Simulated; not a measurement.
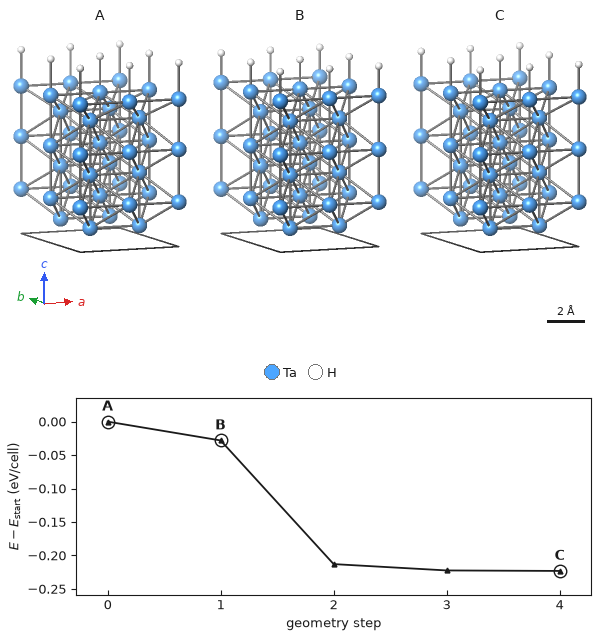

Frames of a constrained relaxation of a slab of composition Ta6H (cut from the Fm-3m phase), marked on the history of the run. Style: ball-and-stick. Shown: the 2 × 2 repeat of the cell, outlined in the plane, without the vacuum, slightly off an axis.

Case: H put at a top Ta site. The slab is the (1 1 0) face of Ta with H on it. 3 atoms are held fixed.

All numbers below come from DFT PBEsol, scalar-relativistic, plane waves, PAW. Settings: plane-wave cutoff 420 eV; k-point mesh 10 × 7 × 1; occupations gaussian; smearing width 0.1 eV; no spin polarisation; dipole correction; atoms relaxed in a fixed cell; force threshold 0.03 eV/Å; at most 70 steps.

Describe the path.

Answer. A Ta atom moves most: 0.12 Å along the normal (+c). By element the largest moves are Ta 0.12 Å, H 0.10 Å. The cell doesn't change. Near-neighbour distances that change, for instance: H–Ta 2.020 → 1.802 Å, Ta–Ta 2.801 → 2.907 Å, Ta–Ta 2.833 → 2.889 Å, Ta–Ta 3.006 → 2.996 Å. Over 4 geometry steps the energy falls by 0.223 eV per cell of the calculation. Largest force component left free by the constraints: 2 eV/Å at the start, 0.011 eV/Å at the end. From step 0 to 1: a Ta atom moves most (0.20 Å), energy −28.1 meV per cell of the calculation. From step 1 to 4: the H atom moves most (0.09 Å), energy −0.195 eV per cell of the calculation.

```
step  E − E(0), meV/atom  largest force component, eV/Å
   0                0.00                         2.0465
   1               -4.02                         2.8726
   2              -30.41                         0.2732
   3              -31.76                         0.0692
   4              -31.87                         0.0110
```

Limits of the set-up: the periodic images lie only 3.0 Å apart, so the values are limited by the cell's size.

Time and hardware: the PBEsol relaxation behind this (7 atoms in its input) took 1.7 min on 4 threads of Intel Xeon at 2.5 GHz (Skylake/Cascade Lake), with a peak memory of 0.86 GiB. The command was `dft run input.yaml --threads 4 --pin off --max-ram 10240MiB --backend cpu --events-out ev --progress --plain --runs-dir out`. The host was shared, and the program was a development build.
